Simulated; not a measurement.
GaP: several calculations on one system

### Scan

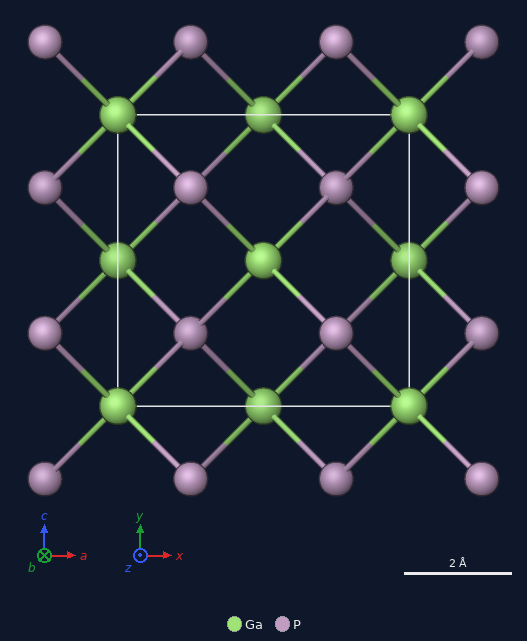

Energy scan for crystalline GaP (F-43m), in which the cell is strained in shear in the xy plane, with the atoms kept at their fractional coordinates. x, y and z are the Cartesian axes of the input. The picture shows the reference cell. A ball-and-stick model of the conventional cell (4 times the calculation's cell), seen along the b axis. Lengths and directions refer to the drawn axes.

Theory: DFT PBEsol, scalar-relativistic, plane waves, PAW. Set-up: plane-wave cutoff 420 eV; k-point mesh 8 × 8 × 8; occupations gaussian; smearing width 0.05 eV; no spin polarisation. Energies (free energies at the smearing named) are counted from the cell as listed in its source, which wasn't relaxed.

```xyz
2
Lattice="0.0000 2.7252 2.7252 2.7252 0.0000 2.7252 2.7252 2.7252 0.0000" Properties=species:S:1:pos:R:3 pbc="T T T"
Ga    0.0000    0.0000    0.0000
P     4.0879    4.0879    4.0879
```

Q: What energies does the calculation give (the strain: −0.0200, −0.0150, −0.0100, −0.0050, 0.0000, 0.0025, 0.0050, 0.0075, 0.0100, 0.0125, 0.0150, 0.0175, 0.0200)?

A:
```
engineering shear strain  energy change (meV/atom)
                 −0.0200                      2.25
                 −0.0150                      1.26
                 −0.0100                      0.56
                 −0.0050                      0.14
                  0.0000                      0.00
                  0.0025                      0.04
                  0.0050                      0.14
                  0.0075                      0.32
                  0.0100                      0.56
                  0.0125                      0.88
                  0.0150                      1.26
                  0.0175                      1.72
                  0.0200                      2.25
```

Points that are alike by symmetry were computed once.

Of the computed points the lowest is at the strain 0.00, 0.00 meV/atom. At the ends of the scan the energy is 2.25 meV/atom (−0.02) and 2.25 meV/atom (0.02). The curvature at zero strain, (1/V) d²E/dε², is about 90 GPa; it is C₆₆ with clamped ions. The distortion takes the space group from F-43m to Imm2. At the strain −0.02 the cell of the drawing goes β 90.0° → 91.1°.

### Scan

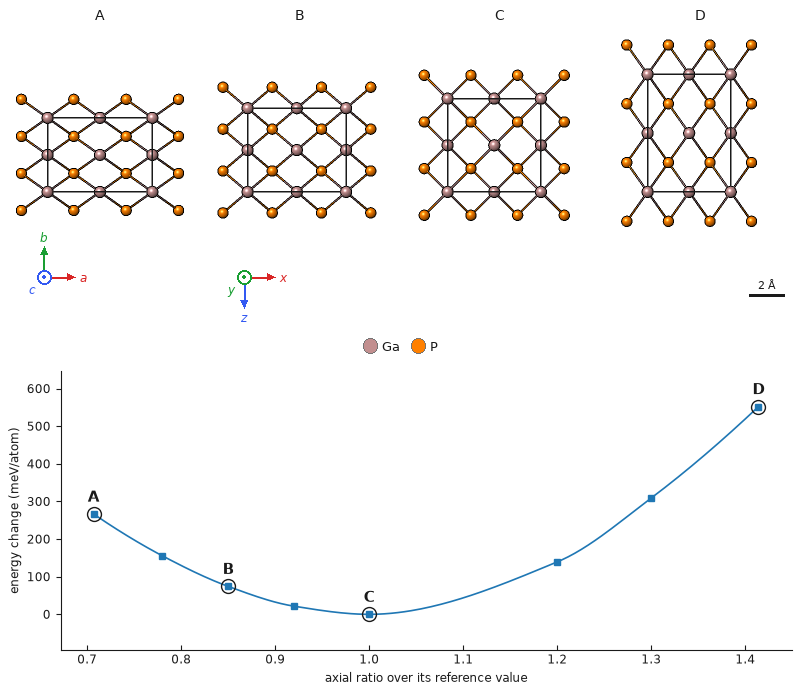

Crystalline GaP (F-43m): the ratio of the cell's length along z to its lengths across, counted as 1 for the reference, is changed at fixed volume (a tetragonal or Bain path), with the atoms kept at their fractional coordinates. x, y and z are the Cartesian axes of the input. The lettered frames are marked on the plot. The picture is a ball-and-stick view of the conventional cell (4 times the calculation's cell), seen along the c axis. Lengths and directions refer to the drawn axes.

Level of theory: DFT r2SCAN, scalar-relativistic, plane waves, PAW. Settings: plane-wave cutoff 500 eV; k-point mesh 10 × 10 × 10; occupations gaussian; smearing width 0.05 eV; no spin polarisation. Energies (free energies at the smearing named) are counted from the cell as listed in its source, which wasn't relaxed.

> What does the scan show?

The lowest computed point lies at the relative ratio 1.00 (0 meV/atom). The end points stand at 266 meV/atom (0.707) and 552 meV/atom (1.414). The distortion takes the space group from F-43m to I-4m2. At the relative ratio 1.414 the cell of the drawing goes a 5.450 → 4.856 Å, b 5.450 → 6.867 Å, c 5.450 → 4.856 Å. The band gap on the mesh, 1.86 eV in the reference, closes at 0.707, 0.78, 1.30, 1.414.

### Energy map

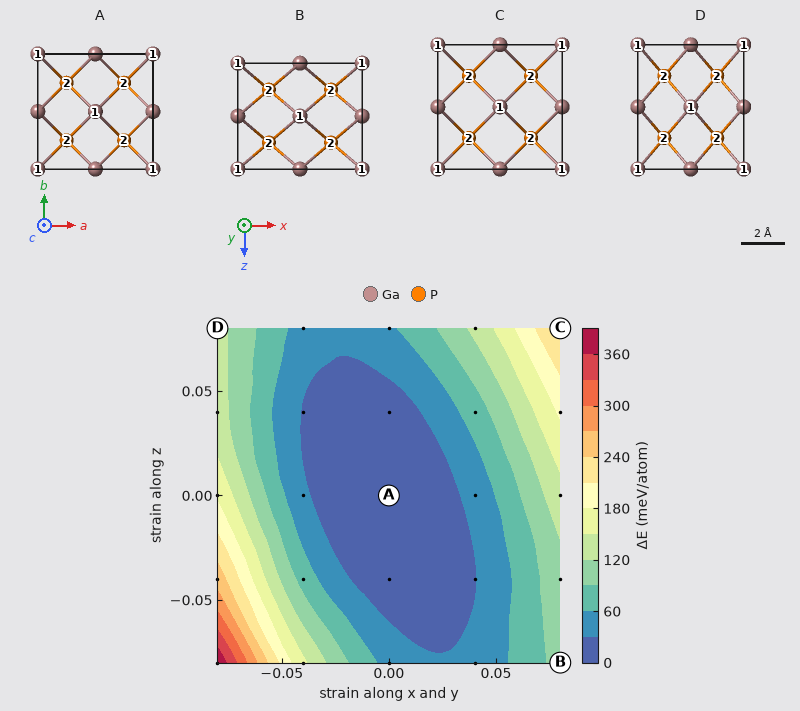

Energy scan for crystalline GaP (F-43m), in which the cell is strained equally along x and y and separately along z, with the atoms kept at their fractional coordinates. x, y and z are the Cartesian axes of the input. The map is interpolated between the computed points (dots). The lettered frames are marked on it. Style: ball-and-stick. Shown: the conventional cell (4 times the calculation's cell), along the c axis. Lengths and directions refer to the drawn axes.

Computed with DFT PBEsol, scalar-relativistic, plane waves, PAW. Set-up: plane-wave cutoff 420 eV; k-point mesh 8 × 8 × 8; occupations gaussian; smearing width 0.05 eV; no spin polarisation. Energies (free energies at the smearing named) are counted from the cell as listed in its source, which wasn't relaxed.

> Where is the lowest point of the map, and what else does it tell?

In pairs of (strain along x and y; strain along z): the lowest computed point lies at (0.000, 0.000) (0 meV/atom), the highest at (−0.080, −0.080) (384 meV/atom). The valley is tilted: raising the in-plane strain is made harder by raising the strain along z. Over the ranges scanned the energy rises more along the first axis, the in-plane strain. The pressure runs from −11.6 GPa at (0.080, 0.080) to 35.2 GPa at (−0.080, −0.080). The band gap on the mesh, 1.51 eV in the reference, closes at 1 of the 25 computed points. The frames lie at A (0.000, 0.000): 0 meV/atom, B (0.080, −0.080): 100 meV/atom, C (0.080, 0.080): 246 meV/atom, D (−0.080, 0.080): 130 meV/atom.

Wall-clock times with 2 atoms in the input, where recorded: PBEsol single point (33 runs), 1.3 to 4.8 s each on one thread (processor not recorded); r2SCAN single point (8 runs), 10 to 20 s each on one thread of AMD EPYC (Zen 3). Launch command of the longest: `dft run input.yaml --threads 1 --pin off --max-ram 2560MiB --backend cpu --events-out ev --progress --plain --runs-dir out`. Each time covers all that its run computed. Some hosts were shared with other jobs. The program was a development build.
